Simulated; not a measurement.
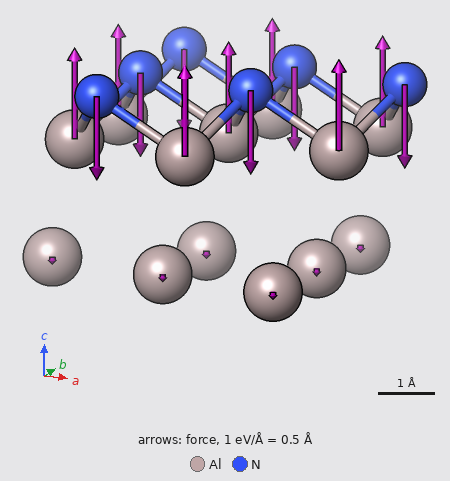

Starting geometry of a slab of composition Al$_{8}$N (cut from the P6_3/mmc phase) with the computed forces as purple arrows. A ball-and-stick model of the atoms within 4.2 Å of the atom that moves most (axes of the 3 × 3 repeat of the cell, outlined in the plane, without the vacuum), seen slightly off an axis.

Case: N put at a hollow Al-Al-Al site. The slab is the (0 0 1) face of Al with N on it. 4 atoms are held fixed.

Computed with DFT PBEsol, scalar-relativistic, plane waves, PAW. (plane-wave cutoff 420 eV; k-point mesh 12 × 12 × 1; occupations gaussian; smearing width 0.1 eV; no spin polarisation; dipole correction; atoms relaxed in a fixed cell; force threshold 0.03 eV/Å; at most 70 steps)

Is this structure relaxed? If not, where do the atoms go?

Answer. It isn't relaxed: the largest force vector, on an Al atom, is 3.34 eV/Å. The final displacements follow the starting forces only in part (cosine between the two patterns 0.81). The energy falls by 1.238 eV per cell of the calculation in 5 accepted moves (6 points after the start). Largest force component left free by the constraints: 3.3 eV/Å at the start, 0.011 eV/Å at the end. 1 step only repeated the SCF at the same geometry. The atom that moves furthest is an Al atom (0.65 Å along the normal (+c)). Largest moves by element: Al 0.65 Å, N 0.07 Å. The cell doesn't change. Near-neighbour distances that change, for instance: Al–N 1.929 → 1.663 Å. Bond angles that change, for instance: N–Al–N 94.6° → 117.0°, Al–N–Al 94.6° → 117.0°. The run took 40 s on 1 thread of AMD EPYC 9R45 96-Core Processor (Zen 5), with other jobs on the host, peak memory 0.51 GiB.

Limits of the set-up: the cell has an odd number of electrons but was run without spin polarisation; the periodic images lie only 2.8 Å apart, so the values are limited by the cell's size.
